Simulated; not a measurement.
## Single-point calculation, with input and output: GaN (part 3 of 3)

The same run, continued: GaN (slab, 12 atoms in the cell); DFT PBEsol, scalar-relativistic, plane waves, PAW, no spin polarisation; cutoff 420 eV, 9×9×1 k-mesh, Gaussian smearing of 0.05 eV. The structure derives from an entry of the Crystallography Open Database. It belongs to a series of runs on one base structure; here: field: 0.6.

Geometry of the input (Å; fractional positions):
```
3.1826  0.0000  0.0000
-1.5913  2.7562  0.0000
0.0000  0.0000  28.6034
N  0.3333  0.6667  0.2622
Ga 0.6667  0.3333  0.2846
N  0.6667  0.3333  0.3529
Ga 0.3333  0.6667  0.3752
N  0.3333  0.6667  0.4435
Ga 0.6667  0.3333  0.4659
N  0.6667  0.3333  0.5341
Ga 0.3333  0.6667  0.5565
N  0.3333  0.6667  0.6248
Ga 0.6667  0.3333  0.6471
N  0.6667  0.3333  0.7154
Ga 0.3333  0.6667  0.7378
```

## Output, continued
```
--- Per-component energies (eV) ---
  E_band       = -831.720194
  E_kinetic    = 1474.706636
  E_local      = -133558.667958  (includes V_loc(G=0)·N_el)
  E_nonlocal   = 2852.058018
  E_hartree    = 65908.061989
  E_xc         = -763.475262
  E_vxc        = -799.434960  (∫ρ·V_xc dr)
  E_paw        = -12453.122868  (= ΣΔE_a)
  E_vpaw       = -2618.524549  (= ΣTr[D̂ρ^β])
  E_aug_tail   = 0.000206  (compensation charges beyond the density's cutoff)
  E_efield     = -0.235877  (sawtooth field / dipole correction)
  E_vefield    = 2.069613  (∫n·V_field dr)
  E_ewald      = 51801.716352
  E_core_change = 5.346460  (= ΣΔE_core)
  E_smearing   = -0.021174  (= −TS)
  E_closure    = -0.000000  (closes the sum)
  Σ components = -24733.633479   (vs F -24733.633479, Δ=0.00e0)
--- Forces (eV/Å), atoms counted from 1 ---
  atom   1  N      0.00000000    -0.00000000     1.37046017
  atom   2  Ga    -0.00000000     0.00000000    -1.82493391
  atom   3  N     -0.00000000     0.00000000     0.84697127
  atom   4  Ga     0.00000000    -0.00000000    -0.63736692
  atom   5  N      0.00000000    -0.00000000     0.52102512
  atom   6  Ga    -0.00000000     0.00000000    -0.50571952
  atom   7  N     -0.00000000     0.00000000     0.50077465
  atom   8  Ga     0.00000000     0.00000000    -0.51401448
  atom   9  N     -0.00000000    -0.00000000     0.45689086
  atom  10  Ga    -0.00000000     0.00000000    -0.73605784
  atom  11  N     -0.00000000     0.00000000     0.47654249
  atom  12  Ga     0.00000000     0.00000000     0.04541693
  max |Σ_I F_I| component: 1.12e-5 eV/Å
--- Stress (GPa, compression-positive) ---
       -0.574530       0.000000      -0.000000
        0.000000      -0.574530      -0.000000
       -0.000000      -0.000000       1.098383
  P = ⅓ Tr σ = -0.0169 GPa (-0.169 kbar)
--- Band table (eV; the first three rows and the last of 12) ---
  k-point 0: bands = ["-14.5415", "-13.9568", "-13.4705", "-12.9851", "-12.5739", "-12.5739", "-12.4298", "-12.4226", "-12.3757", "-12.3757", "-12.0158", "-12.0158", "-11.7683", "-11.7683", "-11.6369", "-11.5100", "-11.5100", "-11.2547", "-11.2547", "-11.1402", "-11.0590", "-11.0449", "-11.0449", "-10.7887", "-10.7887", "-10.5529", "-10.5529", "-10.5301", "-10.2946", "-10.2946", "-9.9188", "-9.7626", "-9.7626", "-9.4958", "-9.4958", "-8.7762", "-5.0720", "-3.6973", "-2.3041", "-0.8038", "0.3623", "0.3623", "0.7495", "0.9830", "0.9830", "1.4814", "1.4814", "1.9636", "1.9636", "2.2866", "2.5168", "2.5168", "2.9685", "3.6515", "3.6515", "4.7386", "5.6840", "5.7607", "6.2940", "6.8818", "7.8663", "8.5082", "8.7567", "10.1204", "10.2258", "10.7458"]
  k-point 1: bands = ["-14.4490", "-13.8790", "-13.3924", "-12.9106", "-12.5766", "-12.5573", "-12.4108", "-12.3713", "-12.3563", "-12.3489", "-11.9945", "-11.9914", "-11.7999", "-11.7680", "-11.5868", "-11.4885", "-11.4673", "-11.2814", "-11.2546", "-11.0799", "-11.0540", "-11.0233", "-10.9588", "-10.8108", "-10.7886", "-10.5519", "-10.5311", "-10.4370", "-10.3151", "-10.2948", "-9.8585", "-9.7402", "-9.7143", "-9.5132", "-9.4965", "-8.6889", "-4.9109", "-3.5816", "-2.2751", "-0.9864", "-0.3500", "0.0805", "0.1439", "0.5347", "0.7842", "0.9503", "1.2280", "1.2898", "1.7425", "1.7789", "2.3467", "2.6439", "2.8494", "3.1215", "3.4792", "5.2663", "6.1983", "6.4280", "6.9127", "7.5089", "8.4247", "8.6781", "8.9873", "9.7754", "10.2463", "10.4171"]
  k-point 2: bands = ["-14.2414", "-13.7002", "-13.2114", "-12.7377", "-12.5586", "-12.5236", "-12.4185", "-12.3505", "-12.2273", "-12.2021", "-11.9449", "-11.9014", "-11.8113", "-11.7619", "-11.5034", "-11.4376", "-11.3595", "-11.2605", "-11.2496", "-10.9817", "-10.9723", "-10.9542", "-10.8705", "-10.7838", "-10.7422", "-10.4792", "-10.4714", "-10.3669", "-10.2906", "-10.1997", "-9.7480", "-9.6858", "-9.5666", "-9.4947", "-9.4639", "-8.4346", "-4.4990", "-3.4229", "-2.6157", "-1.9602", "-1.5410", "-1.0644", "-0.6410", "-0.3585", "-0.1482", "0.3166", "0.3318", "0.8391", "1.0176", "1.3444", "1.7302", "1.9404", "2.9393", "3.0688", "3.1415", "5.9784", "6.8076", "7.3308", "7.6509", "8.2912", "8.7284", "9.0728", "9.2878", "9.6073", "9.7125", "10.0415"]
  k-point 11: bands = ["-13.9431", "-13.4074", "-12.9156", "-12.5419", "-12.4506", "-12.4493", "-12.4132", "-12.3278", "-11.9844", "-11.9405", "-11.9289", "-11.8449", "-11.7757", "-11.4493", "-11.4149", "-11.3338", "-11.2697", "-10.9734", "-10.9474", "-10.8680", "-10.8046", "-10.8039", "-10.4817", "-10.4506", "-10.3729", "-10.3595", "-10.3124", "-9.8621", "-9.7569", "-9.6461", "-9.5714", "-9.5210", "-9.3708", "-8.9022", "-8.3535", "-7.4417", "-4.7565", "-4.4285", "-3.8765", "-3.6886", "-3.4298", "-2.8802", "-2.8640", "-2.2384", "-1.8857", "-1.5998", "-1.2683", "-0.8547", "-0.7567", "-0.0784", "0.3222", "0.4271", "1.2161", "3.1953", "4.1229", "6.6871", "7.8110", "8.1112", "8.6758", "8.6920", "9.2401", "9.4622", "9.7752", "10.1981", "10.4486", "10.5199"]
```

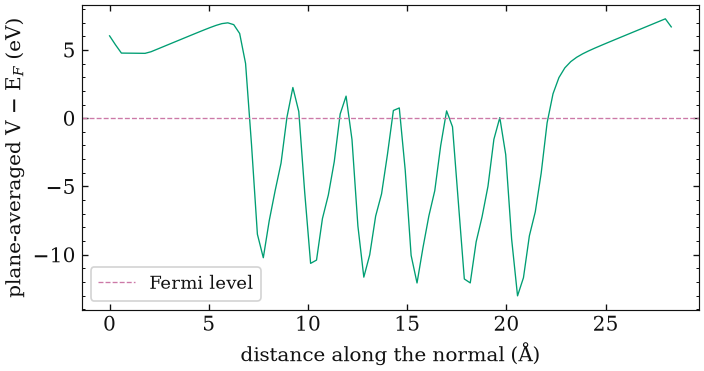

**Figure 1.** Plane average of the electrostatic potential energy of an electron across the cell, from the Fermi level.

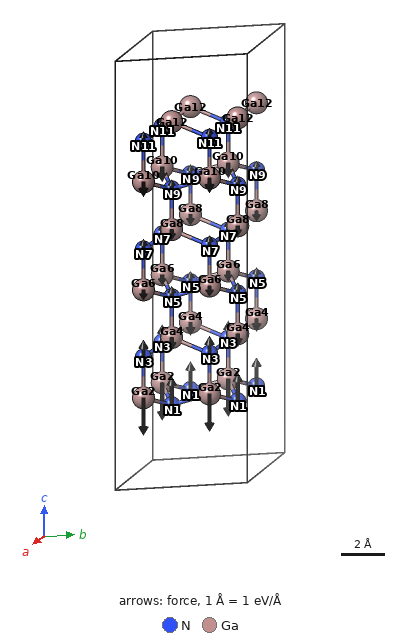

**Figure 2.** Forces on the atoms as black arrows (ball-and-stick view of the 2 × 2 repeat of the cell, with the vacuum cut short, seen slightly off an axis; atoms are numbered from 1 in the order of the input); the smallest are left out. The largest act on Ga2 (1.82 eV/Å); N1 (1.37 eV/Å); N3 (0.85 eV/Å); Ga10 (0.74 eV/Å), among others. The geometry is not a stationary point of this energy.

## Summary

| quantity | value |
| --- | --- |
| outcome | converged |
| electrons treated | 108 |
| free energy | −24733.6335 eV |
| Fermi energy | 3.185 eV |
| gap on the k-point mesh | none (metallic) |
| largest force (length of the vector) | 1.825 eV/Å |
| wall time | 88 s |
| peak memory | 0.48 GiB |

Hardware used: one thread of Arm Neoverse V1. The host was shared, and the program was a development build.
